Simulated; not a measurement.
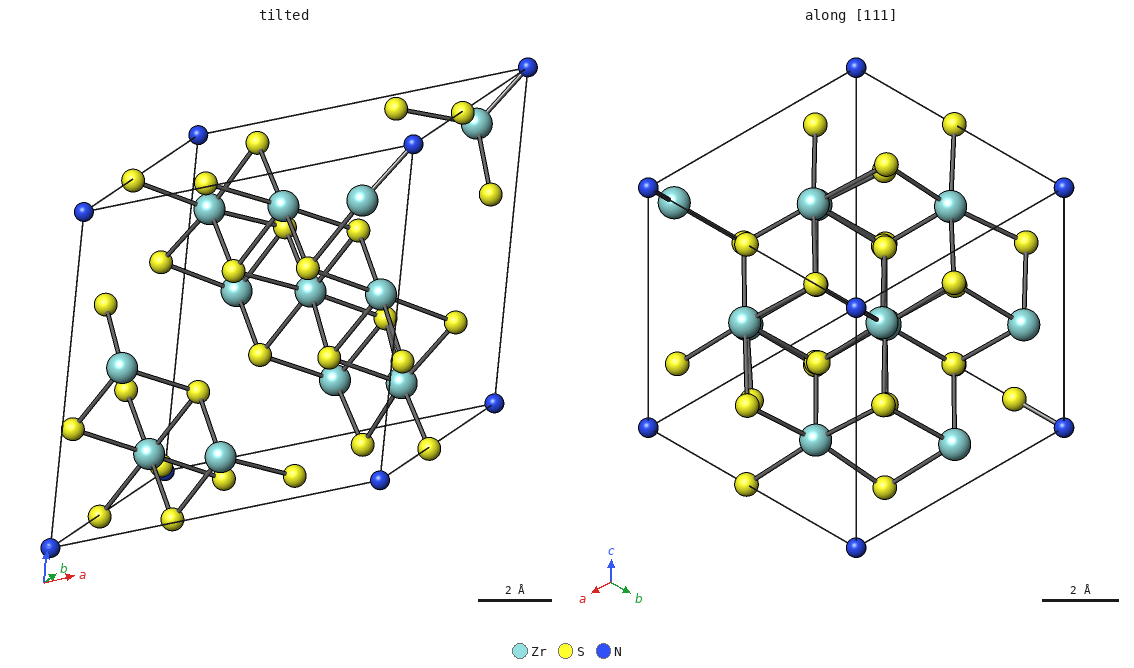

We look at a ball-and-stick model of the crystal slightly off an axis and along [111]. The wireframe shows the simulation cell. Cell: a = 9.296 Å, b = 9.296 Å, c = 9.296 Å, α = 72.98°, β = 72.98°, γ = 72.98°.

Notes on the structure:

Chemical formula Zr₉S₁₈N. It has 28 atoms to the cell (9 Zr, 18 S, 1 N). N bonds to one Zr and one S in a bent arrangement (about 2.1 Å to Zr, 1.6 Å to S). Some metal-metal contacts may not be counted. The contacts within bonding distance build Zr9S18N layers parallel to (111).

The model was built from a structure listed in the Materials Project, repeated into a supercell with a point defect put in. The atoms were relaxed in a fixed cell with DFT PBE, scalar-relativistic, plane waves, PAW.

Timing: the PBE relaxation behind this (28 atoms in its input) took 16 min of wall time on 4 threads of virtual AMD Turin (Zen 5), with a peak memory of 3.2 GiB. The host was shared, so the time is rough. The program was a development build.
